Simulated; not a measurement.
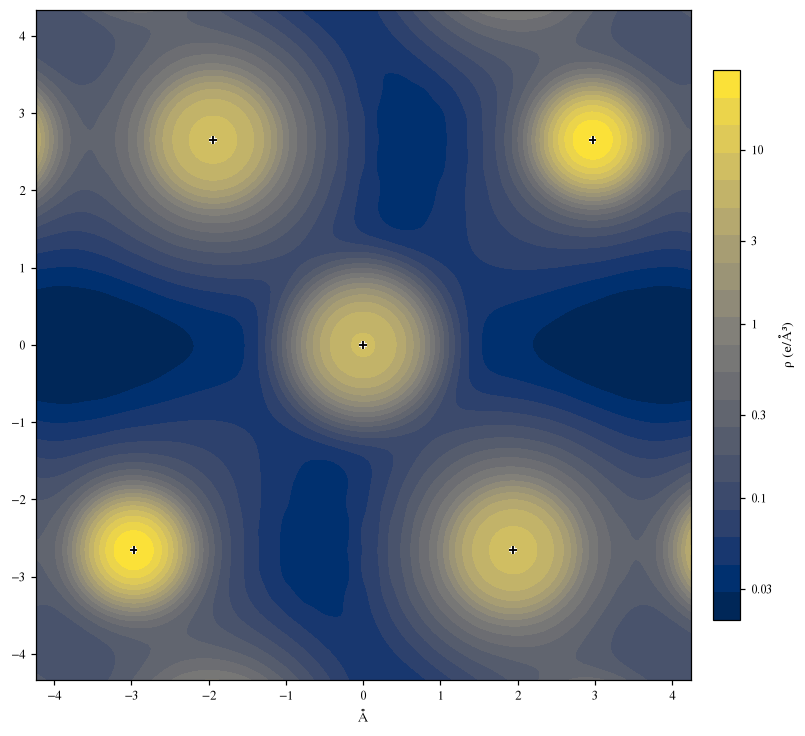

The valence charge density (pseudo) on a plane through atoms (crosses mark nuclei in the plane).

Computed with DFT PBE, scalar-relativistic, plane waves, PAW.

Candidates:
A. Cu, a = 2.56 Å, b = 3.62 Å, c = 10.47 Å, α = 90.00°, β = 90.00°, γ = 90.00°. Space group Pmmn; not relaxed (largest force 0.6 eV/Å); computed without spin polarisation.
B. SnO, a = 3.80 Å, b = 3.80 Å, c = 4.84 Å, α = 90.00°, β = 90.00°, γ = 90.00°. Space group P4/nmm; not relaxed (largest force 0.4 eV/Å); computed pressure about 4 GPa in this cell.
C. CaMn2Bi2, a = 4.60 Å, b = 4.60 Å, c = 7.77 Å, α = 90.00°, β = 90.00°, γ = 120.00°. Space group P-3m1; a cell that goes back to a database of computed crystals (as listed there, or changed since), not necessarily the ambient phase; the program warned that this state isn't the lowest known; spin-polarised.

Which candidate gave the map?

Answer. Candidate C: CaMn2Bi2 on the (110) plane of the conventional cell, which holds Ca, Mn and Bi. Ca–Bi (3.29 Å): ρ is about 0.14 e/Å³ halfway, with its minimum of 0.11 e/Å³ about 1.4 Å from Ca.

Time and hardware: 3 timed runs behind this (inputs of 4 to 8 atoms) took 9.9 s to 2.7 min of wall time each, on 1 to 2 threads of various Arm Neoverse and Intel Xeon processors. The hosts were shared, so the times are rough. The program was a development build.
